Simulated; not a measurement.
System: AlGaAs₂, space group R3m (No. 160), 4 atoms in the primitive cell. The cell is scaled at fixed shape and fractional positions. At 22.80 Å³/atom, a = 4.011 Å, c = 19.638 Å (hexagonal axes). Level of theory: PBEsol, built-in PAW, no spin polarisation, no spin-orbit coupling, 8×8×8 k mesh, 420 eV cutoff, Fermi-Dirac smearing of 0.05 eV.

At 22.80 Å³/atom the lowest conduction levels at the points plotted lie 0.81 eV (Γ), 1.21 eV (F), 1.57 eV (Z) and 2.21 eV (L) above the valence top at Γ.

> How does each level move from 21.44 Å³/atom to 24.17 Å³/atom?

Γ falls by 0.70 eV, F goes from 1.20 through a maximum of 1.23 eV near 22.35 Å³/atom to 1.10 eV, Z falls by 0.44 eV and L stays within 0.02 eV. Straight lines against ln V have slopes of −5.9 eV at Γ, −3.7 eV at Z and +0.1 eV at L. No slope is given for F, where the curve bends too much.

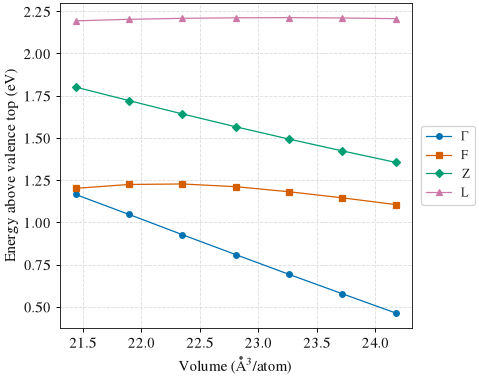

Lowest conduction level at each named k point, counted from the valence-band top at Γ. In reduced coordinates of the cell that was run, F is (0.5, 0.5, 0), Z is (0.5, 0.5, 0.5) and L is (0.5, 0, 0).

| volume | Γ (eV) | F (eV) | Z (eV) | L (eV) | pressure (GPa) |
| --- | --- | --- | --- | --- | --- |
| 21.44 Å³/atom | 1.16 | 1.20 | 1.80 | 2.19 | 4.8 |
| 21.89 Å³/atom | 1.05 | 1.22 | 1.72 | 2.20 | 3.0 |
| 22.35 Å³/atom | 0.93 | 1.23 | 1.64 | 2.21 | 1.3 |
| 22.80 Å³/atom | 0.81 | 1.21 | 1.57 | 2.21 | −0.1 |
| 23.26 Å³/atom | 0.69 | 1.18 | 1.49 | 2.21 | −1.5 |
| 23.72 Å³/atom | 0.58 | 1.15 | 1.42 | 2.21 | −2.7 |
| 24.17 Å³/atom | 0.46 | 1.10 | 1.36 | 2.21 | −3.7 |

Spin-orbit coupling is left out, which matters for As. The PAW data sets were made with another functional. LDA, GGA and most meta-GGA functionals understate gaps. The cell comes from a database of computed structures, and whether it is the stable form of this composition wasn't checked.

Cost: 7 timed runs behind this (PBEsol single point; inputs of 4 atoms) needed 13 to 21 s of wall time each (median 19 s), on one thread of Intel Xeon at 2.3 GHz. Launch command: `dft run input.yaml --threads 1 --pin off --max-ram 3584MiB --backend cpu --events-out ev --progress --plain --runs-dir out`. The hosts were shared with other jobs. The program was a development build.
